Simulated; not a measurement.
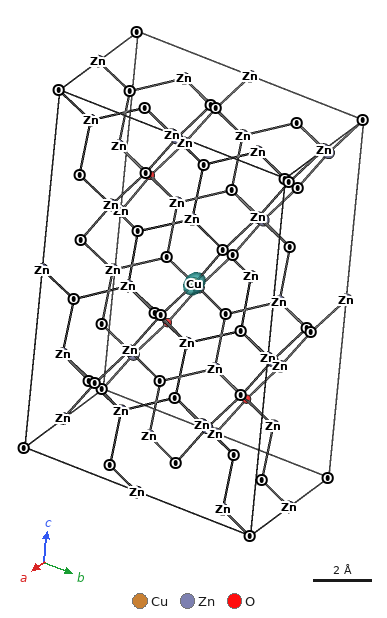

*Cu on a zinc site in ZnO (64-site supercell, relaxed). Spin density (up less down): teal surfaces at +0.5, none at −0.5 e/Å³, in the supercell (defect at the centre) seen slightly off an axis.*

Host space group P4_2/mnm; k mesh 2×2×2, Gaussian smearing of 0.05 eV; spin-polarised. The host cell comes from a database of computed structures, not from a measurement. Periodic copies of the defect are only 8.5 Å apart, so its states may overlap. The defect started at one place with small seeded moments; other sites and spin states weren't tried.

All numbers below come from an electronic-structure code, DFT PBE, scalar-relativistic, plane waves, PAW.

In a PAW calculation such maps are meaningful between the atoms, not at the nuclei.

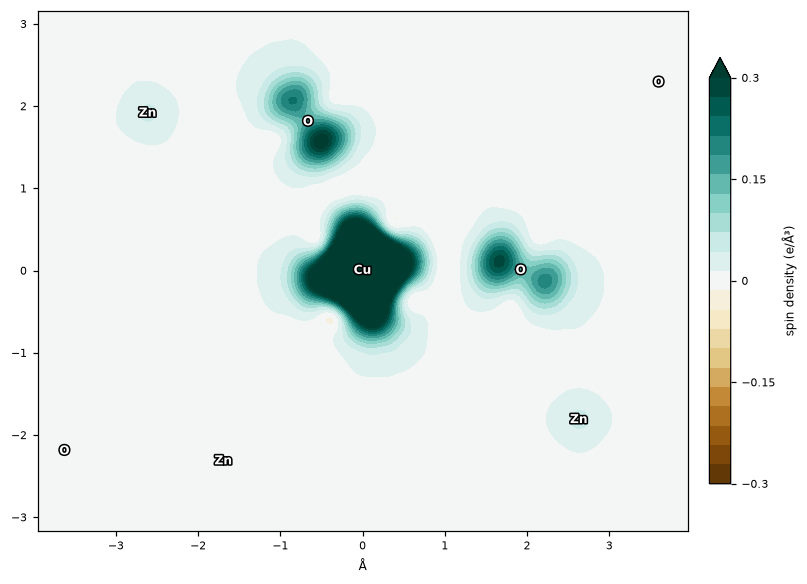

Also shown: a map on a plane through the defect site (centre) and two of its neighbours; periodic copies of the defect may show near the edges.

### How large is the moment, and where does it sit?

The supercell carries 1.0 μB. The unpaired spin is localised: about 90 % of it stands above the even share that like atoms far from the site hold, and about 90 % lies on the five atoms within 2.1 Å of the site, out of 64. The largest shares are on the Cu atom at the site (60 %) and two O atoms 1.9 Å from the site (20 % together). Shares are sums over atomic cells sized by the Bader volumes, so neighbours' cells catch the tails of the central atom's orbitals, and their own moments can be near zero or opposite.

Time and hardware: 3 timed runs behind this (inputs of 64 atoms) took 14 s to 4.7 min of wall time each, on 8 threads of AMD EPYC 7R43 (Zen 3). Launch command: `dft run input.yaml --threads 8 --pin off --max-ram 16384MiB --backend cpu --events-out ev --progress --plain --runs-dir out`. The machines were shared, and the program was a development build.
